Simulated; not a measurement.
# Geometry relaxation, with input and output: TiSi$_{6}$ (part 3 of 3)

The same run, continued: TiSi$_{6}$ (slab, 7 atoms in the cell); DFT PBEsol, scalar-relativistic, plane waves, PAW, spin-polarised; cutoff 420 eV, 8×8×1 k-mesh, Gaussian smearing of 0.05 eV, collinear spins. The structure derives from an entry of the Crystallography Open Database. The input holds or restrains some coordinates. It belongs to a series of runs on one base structure; here: Ti put at a top Si site.

Geometry of the input (Å; fractional positions):
```
3.8417  0.0000  0.0000
0.0000  3.8417  0.0000
0.0000  0.0000  25.7913
Si 0.0000  0.5000  0.3296
Si 0.0000  0.0000  0.3822
Si 0.5000  0.0000  0.4349
Si 0.5000  0.5000  0.4873
Si 0.0000  0.5000  0.5400
Si 0.0000  0.0000  0.5916
Ti 0.0000  0.0000  0.6971
```

```
WARN: The output density's exchange-correlation potential varies sharply where the density is thin. Do not read a vacuum level from v_tot or v_xc, or from such a field of the output density. On a cell that repeats whose density bears no net charge and no dipole along the vacuum's axis use v_es (v_loc + v_h of the components); under efield.dipole_correction with no amplitude use v_es + v_field, which holds any external_charges[].barrier, or the levels of the report's work_function block, which leave it out; under a non-zero efield.amplitude the vacuum is tilted and has no level; on a cell that repeats and bears such a dipole with no correction it is tilted too, and efield.dipole_correction with no amplitude gives each side of its ramp a level where efield: is served; in a cell that repeats whose density bears a net charge (total_charge, or a fill off its count) it is curved and has none; of a slab under crystal.periodic whose density bears no net charge use v_es, which has a level on each side, short of where the two are joined; of another it falls or rises all the way out and has none; of a slab beside external_charges read slab_vacuum_level instead, which it has where they leave it neutral. The grid or the basis barely resolves most such structure, and the values can differ between equally converged runs; as a rule a tighter scf.convergence.dr2_threshold does not remove it. Where the density itself ripples (under the LDA too) a higher basis.ecutwfc lessens it. The files hold the spikes' plane waves up to the density's cutoff. Files: v_tot_of_output_density and the like, and their columns of v_z.tsv (output.write_potential); v_xc_of_output_density and the like, and their columns of v_comp_z.tsv (output.write_potential_components). Measured: with its Gaussian average of σ = 0.25 Å subtracted twice, the exchange-correlation potential is over 0.1 eV at 191 of the grid points where the equally averaged density (valence and model cores) is under 1e-3 e/Å³, and 0.238 eV at the most among them, at an averaged density of 7.6e-9 e/Å³. The input density's (outcome.potential() and, of a run that writes arrays, v_tot and v_xc) is over 0.1 eV, so measured, at 1 points of its own thin density, 0.127 eV at the most. See output.write_potential in the manual, Limitations
SCF converged after 9 iterations
Magnetization: 2.4338 μB (19.2169 up, 16.7831 down)
Absolute magnetization: 2.6736 μB (∫|ρ↑−ρ↓|, with the PAW one-centre terms)
Spin contamination: 0.1060 ħ² per cell (⟨S²⟩ above its minimum at these occupations)
Per-site moments (μB) at R_I (Å): [(0.027990557180147455, 0.9704316149890918), (0.008076954824032388, 0.9704316149890918), (0.00183771596632877, 0.9684600222692219), (-0.00010594352354110936, 0.9684600222692219), (0.00100209383014126, 0.9655628461610133), (-0.03089349068522315, 0.9655628461610133), (1.4223843912629355, 1.0057469846749412)]
Free energy (F): -6196.574473 eV
Harris-Foulkes:  -6196.574473 eV  (|F-HF|=7.19e-8)
Internal energy: -6196.565155 eV  (E = F + TS)
E sigma→0 (E₀):  -6196.569814 eV
Entropy (-TS):   -0.009318 eV (-1.331 meV/atom)
Fermi energy:    -0.247778 eV
Dipole field:    D = 0.077705 V/Å  (p = 0.163460 e·Å, saw-weighted, corrected)
Work function:   Φ+ = 3.4637 eV   Φ− = 5.4678 eV
Levels:          The Fermi level and band energies are counted from a zero that moves with the ramp; work functions are not
--- Per-component energies (eV) ---
  E_band       = -435.419373
  E_kinetic    = 501.532885
  E_local      = -11907.303312  (includes V_loc(G=0)·N_el)
  E_nonlocal   = 170.802663
  E_hartree    = 5689.504311
  E_xc         = -416.252566
  E_vxc        = -391.007099  (∫ρ·V_xc dr)
  E_paw        = -4016.836439  (= ΣΔE_a)
  E_vpaw       = -186.811667  (= ΣTr[D̂ρ^β])
  E_aug_tail   = 0.000150  (compensation charges beyond the density's cutoff)
  E_efield     = 0.006351  (sawtooth field / dipole correction)
  E_vefield    = -1.651979  (∫n·V_field dr)
  E_ewald      = 3781.652054
  E_core_change = 0.328748  (= ΣΔE_core)
  E_smearing   = -0.009318  (= −TS)
  E_closure    = -0.000000  (closes the sum)
  Σ components = -6196.574473   (vs F -6196.574473, Δ=0.00e0)
--- Forces (eV/Å), atoms counted from 1 ---
  atom   1  Si     0.00000000     0.00000000     0.10399628
  atom   2  Si     0.00000000     0.00000000    -0.05582204
  atom   3  Si     0.00000000     0.00000000    -0.04853063
  atom   4  Si     0.00000000     0.00000000     0.00221453
  atom   5  Si     0.00000000     0.00000000     0.00177086
  atom   6  Si     0.00000000     0.00000000     0.01191241
  atom   7  Ti     0.00000000     0.00000000    -0.01560505
  max |Σ_I F_I| component: 6.36e-5 eV/Å
--- Band table (eV; the first three rows and the last of 50) ---
  k-point 0 ↑: bands = ["-57.8688", "-34.3204", "-34.2717", "-34.1658", "-11.6491", "-10.4633", "-8.7106", "-6.5068", "-4.2299", "-2.7360", "-2.6166", "-2.5432", "-1.6966", "-1.5334", "-1.4094", "-0.9328", "-0.6633", "-0.2850", "-0.1000", "0.1224", "0.1777", "0.5095", "0.9025", "0.9311", "1.5187", "1.9733"]
  k-point 1 ↑: bands = ["-57.8687", "-34.3230", "-34.2715", "-34.1656", "-11.5158", "-10.3406", "-8.5703", "-6.5814", "-4.3778", "-3.4103", "-2.7787", "-2.4419", "-2.1255", "-1.9297", "-1.3436", "-1.0271", "-0.8739", "-0.3915", "-0.0883", "0.0849", "0.3126", "0.4505", "1.1521", "1.6336", "1.8388", "2.4948"]
  k-point 2 ↑: bands = ["-57.8683", "-34.3292", "-34.2710", "-34.1650", "-11.1246", "-10.0009", "-8.1625", "-6.9860", "-5.2044", "-4.1185", "-3.4715", "-2.8391", "-2.1530", "-1.8120", "-1.3074", "-1.1918", "-0.7341", "-0.6004", "-0.2098", "-0.0661", "0.3172", "0.5438", "1.5242", "1.9570", "2.3439", "2.3525"]
  k-point 24 ↓: bands = ["-56.3626", "-32.7621", "-32.7410", "-32.7401", "-7.8475", "-7.8452", "-7.8190", "-7.6248", "-7.1396", "-6.6845", "-3.5261", "-3.5039", "-3.4455", "-3.2317", "-2.0535", "-1.4069", "-0.8071", "-0.7816", "0.3948", "0.8559", "1.1386", "1.5415", "2.2174", "2.2180", "2.2344", "2.3883"]
--- Relaxed structure (5 steps of the walk, 5 accepted, 0 SCFs on fresh bases) ---
  F+E_penalty+E_count = -6196.57447321 eV   max|allowed force component| = 1.561e-2 eV/Å
  atoms:
    - { symbol: Si, position: [0.0, 0.5, 0.3295690084] }
    - { symbol: Si, position: [0.0, 0.0, 0.3822322752] }
    - { symbol: Si, position: [0.5, 0.0, 0.4348955421] }
    - { symbol: Si, position: [0.5, 0.5, 0.48723717029364577] }
    - { symbol: Si, position: [0.0, 0.5, 0.5405307724222511] }
    - { symbol: Si, position: [0.0, 0.0, 0.592397348165419] }
    - { symbol: Ti, position: [0.0, 0.0, 0.6869322605104602] }
--- Löwdin populations: 7 sites ---
  site symbol       q [e]    m [muB]
     0     Si      3.9604     0.0954
     1     Si      3.9775     0.0060
     2     Si      3.9382     0.0037
     3     Si      3.9396     0.0016
     4     Si      3.9496     0.0132
     5     Si      4.2003    -0.1222
     6     Ti     11.6183     2.3169
  spilling = 0.011557 (of n_electrons = 36.000000)
```

File populations.tsv:
```
# site	symbol	l	j	q_up	q_dn
# orbitals = lowdin
# n_electrons = 36.000000
# spilling = 0.011557
0	Si	0_3S	-	0.787192	0.779234
0	Si	1_3P	-	1.240697	1.153287
1	Si	0_3S	-	0.597318	0.597117
1	Si	1_3P	-	1.394430	1.388656
2	Si	0_3S	-	0.604018	0.603864
2	Si	1_3P	-	1.366925	1.363360
3	Si	0_3S	-	0.605478	0.609801
3	Si	1_3P	-	1.365132	1.359235
4	Si	0_3S	-	0.603951	0.594284
4	Si	1_3P	-	1.377446	1.373939
5	Si	0_3S	-	0.685054	0.703303
5	Si	1_3P	-	1.353981	1.457941
6	Ti	0_3S	-	0.985866	0.986518
6	Ti	0_4S	-	0.575709	0.367777
6	Ti	1_3P	-	2.994868	2.994605
6	Ti	2_3D	-	2.411139	0.301822
```

Trajectory as extended XYZ (Å, eV, eV/Å), 5 frames, from step=1 to step=5:
```
7
Lattice="3.8417 0.0000 0.0000 0.0000 3.8417 0.0000 0.0000 0.0000 25.7913" Properties=species:S:1:pos:R:3:forces:R:3 step=1 energy=-6196.37497
Si    0.0000    1.9209    8.5000    0.0000   0.0000   0.0580
Si    0.0000    0.0000    9.8583    0.0000   0.0000  -0.0063
Si    1.9209    0.0000   11.2165    0.0000   0.0000  -0.0686
Si    1.9209    1.9209   12.5668    0.0000   0.0000  -0.1060
Si    0.0000    1.9209   13.9273    0.0000   0.0000   0.1143
Si    0.0000    0.0000   15.2590    0.0000   0.0000   1.1709
Ti    0.0000    0.0000   17.9790    0.0000   0.0000  -1.1634
7
Lattice="3.8417 0.0000 0.0000 0.0000 3.8417 0.0000 0.0000 0.0000 25.7913" Properties=species:S:1:pos:R:3:forces:R:3 step=2 energy=-6196.53446
Si    0.0000    1.9209    8.5000    0.0000   0.0000   0.0897
Si    0.0000    0.0000    9.8583    0.0000   0.0000  -0.0376
Si    1.9209    0.0000   11.2165    0.0000   0.0000  -0.0279
Si    1.9209    1.9209   12.5698    0.0000   0.0000  -0.0286
Si    0.0000    1.9209   13.9457    0.0000   0.0000  -0.0017
Si    0.0000    0.0000   15.2797    0.0000   0.0000   0.6512
Ti    0.0000    0.0000   17.8304    0.0000   0.0000  -0.6440
7
Lattice="3.8417 0.0000 0.0000 0.0000 3.8417 0.0000 0.0000 0.0000 25.7913" Properties=species:S:1:pos:R:3:forces:R:3 step=3 energy=-6196.54317
Si    0.0000    1.9209    8.5000    0.0000   0.0000   0.1048
Si    0.0000    0.0000    9.8583    0.0000   0.0000  -0.0577
Si    1.9209    0.0000   11.2165    0.0000   0.0000  -0.0257
Si    1.9209    1.9209   12.5680    0.0000   0.0000   0.0456
Si    0.0000    1.9209   13.9487    0.0000   0.0000  -0.0637
Si    0.0000    0.0000   15.2888    0.0000   0.0000  -0.7495
Ti    0.0000    0.0000   17.6363    0.0000   0.0000   0.7465
7
Lattice="3.8417 0.0000 0.0000 0.0000 3.8417 0.0000 0.0000 0.0000 25.7913" Properties=species:S:1:pos:R:3:forces:R:3 step=4 energy=-6196.57441
Si    0.0000    1.9209    8.5000    0.0000   0.0000   0.1033
Si    0.0000    0.0000    9.8583    0.0000   0.0000  -0.0553
Si    1.9209    0.0000   11.2165    0.0000   0.0000  -0.0487
Si    1.9209    1.9209   12.5665    0.0000   0.0000   0.0026
Si    0.0000    1.9209   13.9410    0.0000   0.0000   0.0016
Si    0.0000    0.0000   15.2787    0.0000   0.0000   0.0118
Ti    0.0000    0.0000   17.7168    0.0000   0.0000  -0.0162
7
Lattice="3.8417 0.0000 0.0000 0.0000 3.8417 0.0000 0.0000 0.0000 25.7913" Properties=species:S:1:pos:R:3:forces:R:3 step=5 energy=-6196.57447
Si    0.0000    1.9209    8.5000    0.0000   0.0000   0.1040
Si    0.0000    0.0000    9.8583    0.0000   0.0000  -0.0558
Si    1.9209    0.0000   11.2165    0.0000   0.0000  -0.0485
Si    1.9209    1.9209   12.5665    0.0000   0.0000   0.0022
Si    0.0000    1.9209   13.9410    0.0000   0.0000   0.0018
Si    0.0000    0.0000   15.2787    0.0000   0.0000   0.0119
Ti    0.0000    0.0000   17.7168    0.0000   0.0000  -0.0156
```

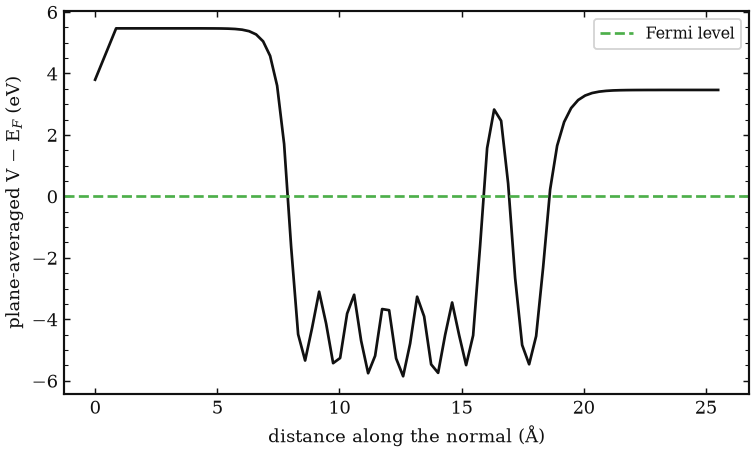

Figure 1. Plane average of the electrostatic potential energy of an electron across the cell, from the Fermi level. The vacuum level lies 3.46 eV above the Fermi level on the upper side and 5.47 eV on the lower.

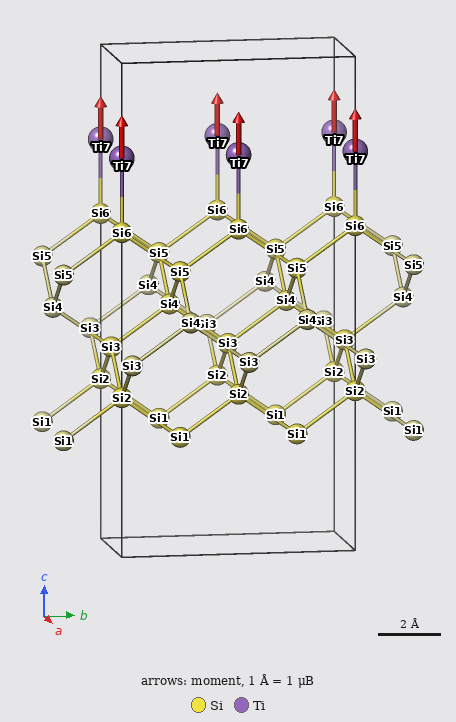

Figure 2. Magnetic moments of the sites as red arrows (ball-and-stick view of the 1 × 2 repeat of the cell, with the vacuum cut short, seen slightly off an axis; neighbours outside the cell are drawn fainter; atoms are numbered from 1 in the order of the input); small moments hardly show. The run is collinear, so the axis drawn is arbitrary. Site moments: Ti7 (1.42 μB). They are counted near the atoms and needn't add up to the moment of the cell.

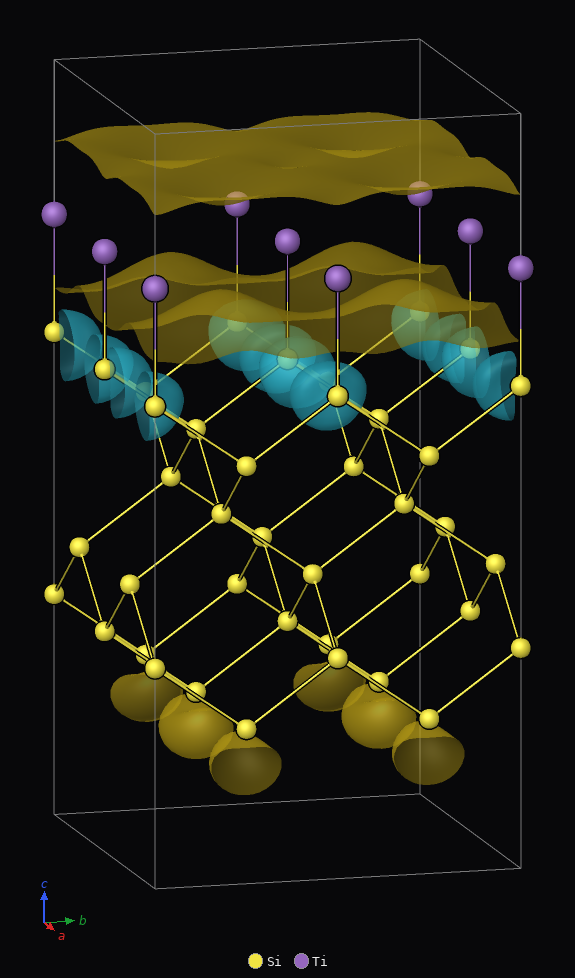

Figure 3. Isosurfaces of the magnetisation density (up minus down) at +0.008 (yellow) and −0.008 e/Å³ (cyan), seen slightly off an axis. Sticks mark near contacts. The largest spin moments sit on Ti: +1.4 μB in one cell of 7 atoms: a single local moment. The cell of the calculation (7 atoms) carries 2.4 μB net. The plotted fields are those of the smooth pseudo-waves, so they aren't physical inside the PAW spheres.

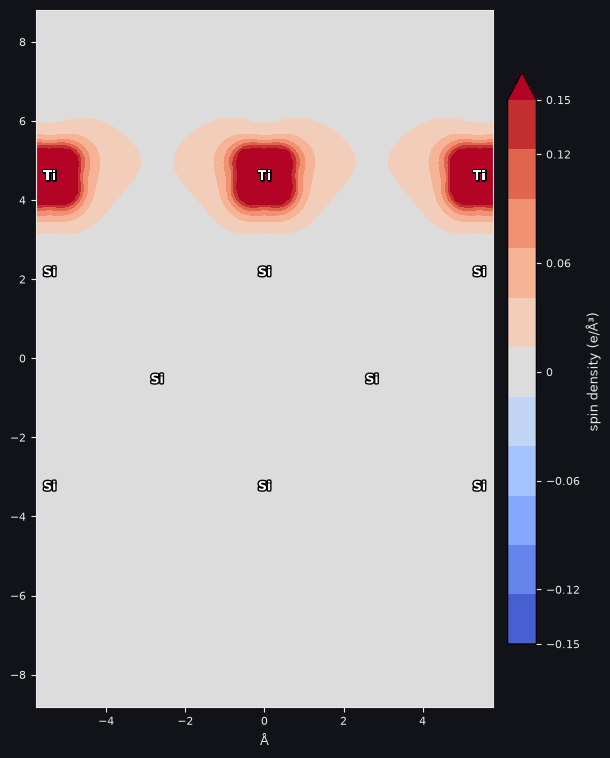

Figure 4. Spin density (up minus down) on the (11̄0) plane of the calculation cell, a cut from vacuum to vacuum. Atoms in the plane: Si and Ti. The largest spin moments sit on Ti: +1.4 μB in one cell of 7 atoms: a single local moment. The cell of the calculation (7 atoms) carries 2.4 μB net.

Results in brief:

- outcome: converged under the restraints of the input
- electrons treated: 36
- free energy: −6196.5745 eV
- work function, top face: 3.46 eV
- work function, bottom face: 5.47 eV
- Fermi energy: −0.248 eV
- gap on the k-point mesh: none (metallic)
- net moment of the cell: 2.43 μB
- integrated absolute moment: 2.67 μB
- final volume: 380.65 Å³
- work function (upper face): 3.46 eV
- largest force (length of the vector) at the end, held atoms and coordinates included: 0.104 eV/Å
- wall time: 79 s (CPU time 2.6 min)
- peak memory: 0.89 GiB

Remarks:

Warnings of the run: the exchange-correlation potential is rough where the density is thin.

Hardware used: 2 threads of Intel Xeon 6975P-C (Granite Rapids). The host was shared, and the program was a development build.
